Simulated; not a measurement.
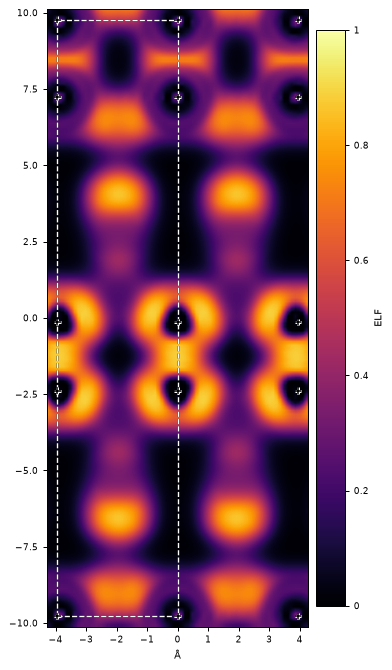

The electron localisation function on a plane through atoms (crosses mark nuclei in the plane).

Method: Kohn-Sham DFT of a periodic cell, PBE, built-in PAW.

Candidates:
A. GaP, a = 3.94 Å, b = 3.94 Å, c = 19.55 Å, α = 90.00°, β = 90.00°, γ = 120.00°. Space group R-3m; a structure from a database of computed crystals, not necessarily the ambient phase; computed pressure about −3 GPa in this cell.
B. LiBe, a = 2.75 Å, b = 2.75 Å, c = 2.75 Å, α = 90.00°, β = 90.00°, γ = 90.00°. Space group Pm-3m; a structure from a database of computed crystals, not necessarily the ambient phase; computed pressure about 4 GPa in this cell.
C. Li, a = 3.09 Å, b = 3.09 Å, c = 5.06 Å, α = 90.00°, β = 90.00°, γ = 120.00°. Space group P6₃/mmc.

Q: Which system is this?

A: Candidate A: GaP on the (100) plane of the conventional cell, which holds Ga and P. P–P (2.24 Å): the ELF peaks at about 0.90 between the atoms (a covalent bond). Ga–Ga (2.53 Å): the ELF peaks at about 0.75 between the atoms.

Run times: 3 timed runs behind this (PBE single point; inputs of 2 to 4 atoms) needed 0.53 to 3 s of wall time each, on 2 threads of AMD EPYC 9R14 (Zen 4) or Intel Xeon 6975P-C (Granite Rapids). The hosts were shared, and the program was a development build.
